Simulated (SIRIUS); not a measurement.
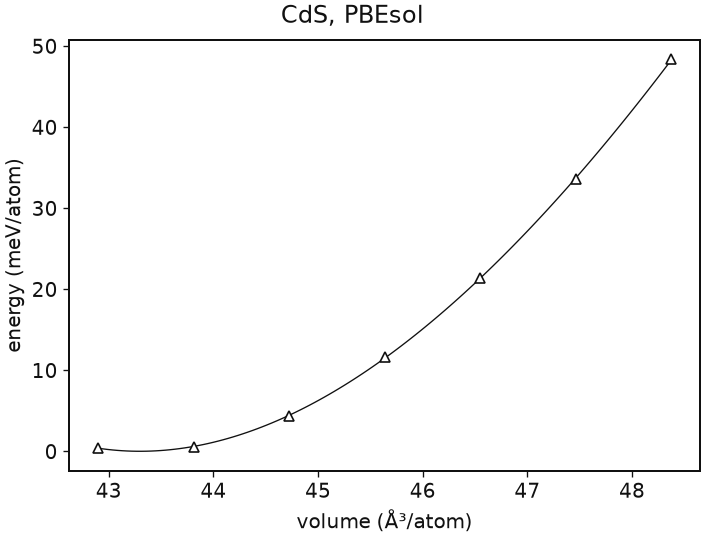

The picture above shows the energy against volume for CdS, space group P3m1 (No. 156).

Structure:
```
Cd S
1.0
     4.26117    0.00000    0.00000
    -2.13058    3.69028    0.00000
     0.00000    0.00000    5.80417
Cd S
1 1
Cartesian
  0.0000 0.0000 2.5695
  2.1306 1.2301 2.5208
```

Method: all-electron LAPW DFT, no spin polarisation; energies at scaled volumes of the given cell, shape and fractions fixed, counted from the fit's minimum, third-order Birch-Murnaghan fit (SIRIUS 7.12.0). Level: PBEsol.

```
         setting                                                              value
          k mesh                                                              7×7×5
     occupations                                                        Fermi–Dirac
  smearing width                                                            0.05 eV
      potentials                                               all electron FP LAPW
program settings  basis apw+lo standard, gk cutoff 3.68 1/bohr, pw cutoff 20 1/bohr
```

What equilibrium volume and bulk modulus follow from the curve?

Answer. A third-order Birch–Murnaghan fit gives V0 = 43.30 Å³/atom, B0 = 32.3 GPa and B′ = 4.9.

Caveats: the atomic fractions, and in a volume scan the shape, are frozen while scaling, which makes layered, chain and framework solids too stiff.

The computed values:

| volume (Å³/atom) | energy (meV/atom) |
| --- | --- |
| 42.90 | 0.42 |
| 43.81 | 0.51 |
| 44.72 | 4.41 |
| 45.64 | 11.64 |
| 46.55 | 21.35 |
| 47.46 | 33.61 |
| 48.37 | 48.36 |

Timing: the PBEsol equation of state behind this (2 atoms in its input) took 16 min of wall time on one thread of Arm Neoverse V1. The host was shared with other jobs, which can slow a run.
